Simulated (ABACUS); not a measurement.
## Geometry relaxation, with input and output: SiC (part 3 of 3)

The same run, continued: SiC (2 atoms in the cell); Kohn-Sham DFT of a periodic cell, PBE, PseudoDojo NC SR 0.4.1 PBE standard, no spin polarisation (ABACUS 3.10.1); cutoff 1360.57 eV, 9×9×9 k-mesh, fermi-dirac of 0.05 eV. The structure derives from an entry of the Crystallography Open Database.

Geometry of the input (Å; fractional positions):
```
-2.1790  0.0000  2.1790
0.0000  2.1790  2.1790
-2.1790  2.1790  0.0000
Si 0.0000  0.0000  0.0000
C  0.2500  0.2500  0.2500
```

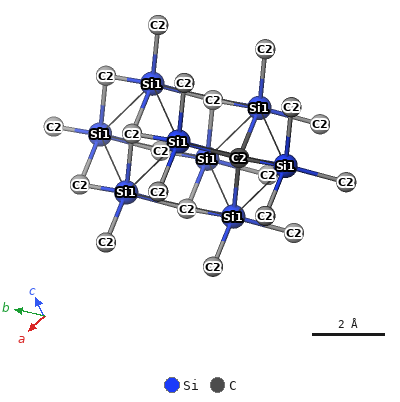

The geometry at step 2 of the log (ball-and-stick view of the cell of the calculation, seen at an oblique angle; neighbours outside the cell are drawn fainter; atoms are numbered from 1 in the order of the input).

## The program's output, continued
```
----------------------------------------------------------
 E_KohnSham     -20.5158353541       -279.1322600456
 E_Harris       -20.4238596553       -277.8808664643
 E_Fermi        0.7179577472         9.7683162847
----------------------------------------------------------

[... 5 further cycles ...]
 LCAO ALGORITHM --------------- ION=   3  ELEC=   7--------------------------------

 Density error is 0.000000045532
----------------------------------------------------------
     Energy           Rydberg                 eV
----------------------------------------------------------
 E_KohnSham     -20.5165176449       -279.1415430882
 E_KS(sigma->0) -20.5165176447       -279.1415430854
 E_Harris       -20.5165177595       -279.1415446480
 E_band         1.9175512863         26.0896237014
 E_one_elec     5.3481024727         72.7646671169
 E_Hartree      2.3287337270         31.6840478120
 E_xc           -7.4981096851        -102.0170159459
 E_Ewald        -20.6952441592       -281.5732420657
 E_entropy(-TS) -0.0000000004        -0.0000000055
 E_descf        0.0000000000         0.0000000000
 E_exx          0.0000000000         0.0000000000
 E_Fermi        0.7243058092         9.8546860998
----------------------------------------------------------

 charge density convergence is achieved
 final etot is -279.14154308821 eV
 EFERMI = 9.85468609976 eV

 STATE ENERGY(eV) AND OCCUPATIONS    NSPIN == 1
[... levels at 35 further k points ...]

 correction force for each atom along direction 1 is 0.004305
 correction force for each atom along direction 2 is 0.006799
 correction force for each atom along direction 3 is -0.005500
------------------------------------------------------------------------------------------
 TOTAL-FORCE (eV/Angstrom)
------------------------------------------------------------------------------------------
                       Si1         0.0000000000         0.0000000000         0.0000000000
                        C1         0.0000000000         0.0000000000         0.0000000000
------------------------------------------------------------------------------------------

----------------------------------------------------------------
 TOTAL-STRESS (KBAR)
----------------------------------------------------------------
        -0.4256284944         0.0000000000         0.0000000000
         0.0000000000        -0.4256284944         0.0000000000
        -0.0000000000         0.0000000000        -0.4256284944
----------------------------------------------------------------
 TOTAL-PRESSURE: -0.425628 KBAR

 Largest gradient in force is 0.000000 eV/A.
 Threshold is 0.020000 eV/A.

 Largest gradient in stress is 0.425628 kbar.
 Threshold is 0.200000 kbar.

 Relaxation is not converged yet!
DIRECT COORDINATES
    atom                   x                   y                   z     mag                  vx                  vy                  vz
taud_Si1            0.0000000000        0.0000000000        0.0000000000  0.0000        0.0000000000        0.0000000000        0.0000000000
taud_C1            0.2500000000        0.2500000000        0.2500000000  0.0000        0.0000000000        0.0000000000        0.0000000000

                          Volume (Bohr^3) = 144.412280
                             Volume (A^3) = 21.399666

 Lattice vectors: (Cartesian coordinate: in unit of a_0)
            -0.505637           +0.000000           +0.505637
            +0.000000           +0.505637           +0.505637
            -0.505637           +0.505637           +0.000000
 Reciprocal vectors: (Cartesian coordinate: in unit of 2 pi/a_0)
            -0.988852           -0.988852           +0.988852
            +0.988852           +0.988852           +0.988852
            -0.988852           +0.988852           -0.988852

 -------------------------------------------
 STEP OF RELAXATION : 4
 -------------------------------------------

[... set-up of the moved cell ...]

 LCAO ALGORITHM --------------- ION=   4  ELEC=   1--------------------------------

 Density error is 0.005981534277
----------------------------------------------------------
     Energy           Rydberg                 eV
----------------------------------------------------------
 E_KohnSham     -20.5164429254       -279.1405264766
 E_Harris       -20.5474974604       -279.5630451025
 E_Fermi        0.7268434140         9.8892119838
----------------------------------------------------------

[... 5 further cycles ...]
 LCAO ALGORITHM --------------- ION=   4  ELEC=   7--------------------------------

 Density error is 0.000000016591
----------------------------------------------------------
     Energy           Rydberg                 eV
----------------------------------------------------------
 E_KohnSham     -20.5165176514       -279.1415431766
 E_KS(sigma->0) -20.5165176512       -279.1415431738
 E_Harris       -20.5165176106       -279.1415426215
 E_band         1.9197368158         26.1193593550
 E_one_elec     5.3515957303         72.8121953239
 E_Hartree      2.3284377380         31.6800206751
 E_xc           -7.4986662634        -102.0245885822
 E_Ewald        -20.6978848559       -281.6091705879
 E_entropy(-TS) -0.0000000004        -0.0000000055
 E_descf        0.0000000000         0.0000000000
 E_exx          0.0000000000         0.0000000000
 E_Fermi        0.7246029112         9.8587283793
----------------------------------------------------------

 charge density convergence is achieved
 final etot is -279.14154317661 eV
 EFERMI = 9.85872837930 eV

 STATE ENERGY(eV) AND OCCUPATIONS    NSPIN == 1
[... levels at 35 further k points ...]

 correction force for each atom along direction 1 is 0.004308
 correction force for each atom along direction 2 is 0.006787
 correction force for each atom along direction 3 is -0.005510
------------------------------------------------------------------------------------------
 TOTAL-FORCE (eV/Angstrom)
------------------------------------------------------------------------------------------
                       Si1         0.0000000000         0.0000000000         0.0000000000
                        C1         0.0000000000         0.0000000000         0.0000000000
------------------------------------------------------------------------------------------

----------------------------------------------------------------
 TOTAL-STRESS (KBAR)
----------------------------------------------------------------
         0.3455546923         0.0000000000        -0.0000000000
        -0.0000000000         0.3455546923         0.0000000000
        -0.0000000000         0.0000000000         0.3455546923
----------------------------------------------------------------
 TOTAL-PRESSURE: 0.345555 KBAR

 Largest gradient in force is 0.000000 eV/A.
 Threshold is 0.020000 eV/A.

 Largest gradient in stress is 0.345555 kbar.
 Threshold is 0.200000 kbar.

 Relaxation is not converged yet!
DIRECT COORDINATES
    atom                   x                   y                   z     mag                  vx                  vy                  vz
taud_Si1            0.0000000000        0.0000000000        0.0000000000  0.0000        0.0000000000        0.0000000000        0.0000000000
taud_C1            0.2500000000        0.2500000000        0.2500000000  0.0000        0.0000000000        0.0000000000        0.0000000000

                          Volume (Bohr^3) = 144.437047
                             Volume (A^3) = 21.403336

 Lattice vectors: (Cartesian coordinate: in unit of a_0)
            -0.505666           +0.000000           +0.505666
            +0.000000           +0.505666           +0.505666
            -0.505666           +0.505666           +0.000000
 Reciprocal vectors: (Cartesian coordinate: in unit of 2 pi/a_0)
            -0.988796           -0.988796           +0.988796
            +0.988796           +0.988796           +0.988796
            -0.988796           +0.988796           -0.988796

 -------------------------------------------
 STEP OF RELAXATION : 5
 -------------------------------------------

[... set-up of the moved cell ...]

 LCAO ALGORITHM --------------- ION=   5  ELEC=   1--------------------------------

 Density error is 0.000095253630
----------------------------------------------------------
     Energy           Rydberg                 eV
----------------------------------------------------------
 E_KohnSham     -20.5165176660       -279.1415433749
 E_Harris       -20.5170101205       -279.1482435629
 E_Fermi        0.7245744533         9.8583411904
----------------------------------------------------------

[... 3 further cycles ...]
 LCAO ALGORITHM --------------- ION=   5  ELEC=   5--------------------------------

 Density error is 0.000000025294
----------------------------------------------------------
     Energy           Rydberg                 eV
----------------------------------------------------------
 E_KohnSham     -20.5165176849       -279.1415436329
 E_KS(sigma->0) -20.5165176847       -279.1415436301
 E_Harris       -20.5165176908       -279.1415437127
 E_band         1.9187576231         26.1060367548
 E_one_elec     5.3500306173         72.7909008701
 E_Hartree      2.3285703770         31.6818253213
 E_xc           -7.4984169098        -102.0211959523
 E_Ewald        -20.6967017691       -281.5930738665
 E_entropy(-TS) -0.0000000004        -0.0000000055
 E_descf        0.0000000000         0.0000000000
 E_exx          0.0000000000         0.0000000000
 E_Fermi        0.7245411003         9.8578873999
----------------------------------------------------------

 charge density convergence is achieved
 final etot is -279.14154363286 eV
 EFERMI = 9.85788739992 eV

 STATE ENERGY(eV) AND OCCUPATIONS    NSPIN == 1
 1/35 kpoint (Cartesian) = 0.00000 0.00000 0.00000 (617 pws)
       1      -5.997445       0.002743
       2       9.090447       0.002743
       3       9.090447       0.002743
       4       9.090447       0.002743
       5      15.795584       0.000000
       6      16.135043       0.000000
       7      16.135043       0.000000
       8      16.135043       0.000000

 2/35 kpoint (Cartesian) = -0.10987 0.10987 0.10987 (595 pws)
       1      -5.777843       0.021948
       2       7.877416       0.021948
       3       8.933055       0.021948
       4       8.933055       0.021948
       5      15.713599       0.000000
       6      16.428725       0.000000
       7      16.428725       0.000000
       8      16.861549       0.000000

 3/35 kpoint (Cartesian) = -0.21973 0.21973 0.21973 (585 pws)
       1      -5.115981       0.021948
       2       5.470420       0.021948
       3       8.586175       0.021948
       4       8.586175       0.021948
       5      15.117629       0.000000
       6      16.799279       0.000000
       7      16.799279       0.000000
       8      18.438814       0.000000

 4/35 kpoint (Cartesian) = -0.32960 0.32960 0.32960 (583 pws)
       1      -4.053351       0.021948
       2       2.984821       0.021948
       3       8.249449       0.021948
       4       8.249449       0.021948
       5      14.607978       0.000000
       6      16.561744       0.000000
       7      16.561744       0.000000
       8      19.606760       0.000000

 5/35 kpoint (Cartesian) = -0.43946 0.43946 0.43946 (576 pws)
       1      -2.875754       0.021948
       2       1.043486       0.021948
       3       8.053840       0.021948
       4       8.053840       0.021948
       5      14.339924       0.000000
       6      16.221019       0.000000
       7      16.221019       0.000000
       8      19.988702       0.000000

 6/35 kpoint (Cartesian) = 0.00000 0.00000 0.21973 (597 pws)
       1      -5.702279       0.016461
       2       8.187216       0.016461
       3       8.522699       0.016461
       4       8.522699       0.016461
       5      15.319055       0.000000
       6      16.579409       0.000000
       7      16.994978       0.000000
       8      16.994978       0.000000

[... levels at 29 further k points ...]

 correction force for each atom along direction 1 is 0.004307
 correction force for each atom along direction 2 is 0.006792
 correction force for each atom along direction 3 is -0.005506
------------------------------------------------------------------------------------------
 TOTAL-FORCE (eV/Angstrom)
------------------------------------------------------------------------------------------
                       Si1         0.0000000000         0.0000000000         0.0000000000
                        C1         0.0000000000         0.0000000000         0.0000000000
------------------------------------------------------------------------------------------

----------------------------------------------------------------
 TOTAL-STRESS (KBAR)
----------------------------------------------------------------
        -0.0000785758        -0.0000000000         0.0000000000
         0.0000000000        -0.0000785758         0.0000000000
        -0.0000000000         0.0000000000        -0.0000785758
----------------------------------------------------------------
 TOTAL-PRESSURE: -0.000079 KBAR

 Largest gradient in force is 0.000000 eV/A.
 Threshold is 0.020000 eV/A.

 Largest gradient in stress is 0.000079 kbar.
 Threshold is 0.200000 kbar.

 Relaxation is converged!

 --------------------------------------------
 !FINAL_ETOT_IS -279.1415436328639430 eV
 --------------------------------------------
```

## File mulliken.txt
```
 4
CALCULATE THE MULLIkEN ANALYSIS FOR EACH ATOM
 Total charge:	8
Decomposed Mulliken populations
0                             Zeta of Si              Spin 1
s                                      0              1.4349
s                                      1             -0.0307
SUM OVER M+Zeta                                       1.4042

pz                                     0              0.5341
px                                     0              0.6186
py                                     0              0.5217
SUM OVER M                                            1.6744
pz                                     1             -0.0891
px                                     1             -0.0284
py                                     1             -0.0138
SUM OVER M                                           -0.1314
SUM OVER M+Zeta                                       1.5431

dz^2                                   0              0.1396
dxz                                    0              0.1788
dyz                                    0              0.1783
dx^2-y^2                               0              0.0772
dxy                                    0              0.2257
SUM OVER M                                            0.7996
SUM OVER M+Zeta                                       0.7996

SUM OVER M+Zeta+L                                     3.7469

Total Charge on atom:                 Si              3.7469


1                              Zeta of C              Spin 1
s                                      0              1.5465
s                                      1              0.0159
SUM OVER M+Zeta                                       1.5623

pz                                     0              0.8986
px                                     0              0.9290
py                                     0              0.8914
SUM OVER M                                            2.7190
pz                                     1             -0.0558
px                                     1             -0.0102
py                                     1             -0.0394
SUM OVER M                                           -0.1054
SUM OVER M+Zeta                                       2.6136

dz^2                                   0              0.0154
dxz                                    0              0.0171
dyz                                    0              0.0124
dx^2-y^2                               0              0.0097
dxy                                    0              0.0227
SUM OVER M                                            0.0772
SUM OVER M+Zeta                                       0.0772

SUM OVER M+Zeta+L                                     4.2531

Total Charge on atom:                  C              4.2531
```

## Trajectory as extended XYZ (Å, eV, eV/Å), 5 frames, from step=0 to step=4
```
2
Lattice="-2.1790 0.0000 2.1790 0.0000 2.1790 2.1790 -2.1790 2.1790 0.0000" Properties=species:S:1:pos:R:3:forces:R:3 step=0 energy=-279.12586 pressure_GPa=7.26
Si    0.0000    0.0000    0.0000    0.0000   0.0000   0.0000
C    -1.0895    1.0895    1.0895    0.0000   0.0000   0.0000
2
Lattice="-2.2300 0.0000 2.2300 0.0000 2.2300 2.2300 -2.2300 2.2300 0.0000" Properties=species:S:1:pos:R:3:forces:R:3 step=1 energy=-279.12478 pressure_GPa=-6.71
Si    0.0000    0.0000    0.0000    0.0000   0.0000   0.0000
C    -1.1150    1.1150    1.1150    0.0000   0.0000   0.0000
2
Lattice="-2.2038 0.0000 2.2038 0.0000 2.2038 2.2038 -2.2038 2.2038 -0.0000" Properties=species:S:1:pos:R:3:forces:R:3 step=2 energy=-279.14154 pressure_GPa=-0.04
Si    0.0000    0.0000    0.0000    0.0000   0.0000   0.0000
C    -1.1019    1.1019    1.1019    0.0000   0.0000   0.0000
2
Lattice="-2.2036 0.0000 2.2036 0.0000 2.2036 2.2036 -2.2036 2.2036 0.0000" Properties=species:S:1:pos:R:3:forces:R:3 step=3 energy=-279.14154 pressure_GPa=0.03
Si    0.0000    0.0000    0.0000    0.0000   0.0000   0.0000
C    -1.1018    1.1018    1.1018    0.0000   0.0000   0.0000
2
Lattice="-2.2037 0.0000 2.2037 0.0000 2.2037 2.2037 -2.2037 2.2037 0.0000" Properties=species:S:1:pos:R:3:forces:R:3 step=4 energy=-279.14154 pressure_GPa=-0.00
Si    0.0000    0.0000    0.0000    0.0000   0.0000   0.0000
C    -1.1018    1.1018    1.1018    0.0000   0.0000   0.0000
```

## Summary

- outcome: converged
- space group (tolerance 0.01 Å): F-43m (216)
- electrons treated: 8
- free energy: −279.1415 eV
- Fermi energy: 9.858 eV
- pressure: 0.00 GPa
- final volume: 21.40 Å³
- largest force (length of the vector) at the end: under 0.001 eV/Å
- final cell: a = 3.116 Å, b = 3.116 Å, c = 3.116 Å, α = 60.00°, β = 60.00°, γ = 60.00°
- hardware: 4 threads of AMD EPYC (Zen 5), 16 GiB of memory available, shared host

Points of doubt noted for this run: home made orbitals.
